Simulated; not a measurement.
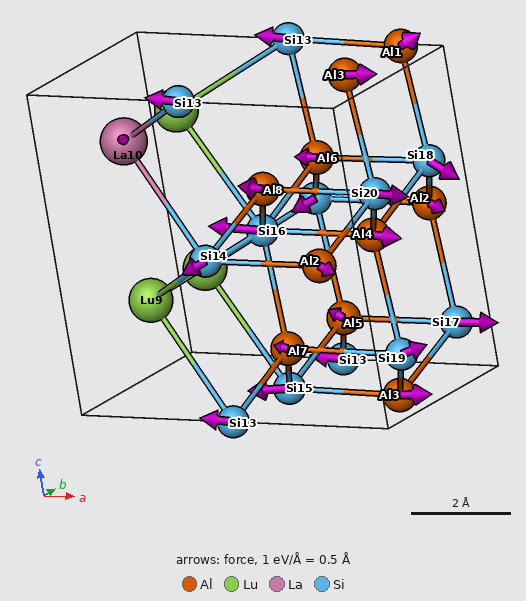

Starting geometry of a crystal of LaLu3Al8Si8 (set up in P1) with the computed forces as purple arrows. The picture is a ball-and-stick view of the cell of the calculation (origin shifted), seen slightly off an axis.

Theory: DFT PBEsol, scalar-relativistic, plane waves, PAW. Set-up: plane-wave cutoff 420 eV; k-point mesh 4 × 3 × 3; occupations gaussian; smearing width 0.05 eV; no spin polarisation; cell and atoms relaxed; force threshold 0.03 eV/Å; at most 45 steps.

What follows when this structure is relaxed?

Answer. It isn't relaxed: the largest force vector, on a Si atom, is 2.26 eV/Å. The final displacements follow the starting forces only in part (cosine between the two patterns 0.84). The largest move relative to the cell is that of a Si atom, 0.24 Å roughly along −a. Largest moves by element: Si 0.24 Å, Al 0.11 Å, La 0.04 Å, Lu 0.04 Å. Cell: a 6.454 → 6.497 Å (+0.7 %), b 8.346 → 8.339 Å (−0.1 %), c 8.346 → 8.335 Å (−0.1 %). Volume +0.5 %. Near-neighbour distances that change, for instance: Al–Si 2.328 → 2.540 Å, Al–Si 2.362 → 2.534 Å, Al–Si 2.385 → 2.540 Å, Lu–Si 3.003 → 2.860 Å. Bond angles that change, for instance: Si–Lu–Si 87.8° → 92.5°, Si–Lu–Si 92.1° → 87.5°, Si–Lu–Si 91.8° → 87.5°. After 3 accepted moves (4 points after the start) the energy has fallen by 52.8 meV per atom. Largest force component: 2.2 eV/Å at the start, 0.0062 eV/Å at the end. The pressure goes from 2.33 to −0.02 GPa. At 1 point the geometry stayed and the basis and grid were re-selected for the new cell (energy shift of less than 0.05 meV per atom at most each time).

Time and hardware: the PBEsol cell relaxation behind this (20 atoms in its input) took 1.7 min of wall time on 8 threads of Intel Xeon, with a peak memory of 2 GiB. The command was `dft run input.yaml --threads 8 --pin off --max-ram 14336MiB --backend cpu --events-out ev --progress --plain --runs-dir out`. The host was shared with other jobs. The program was a development build.
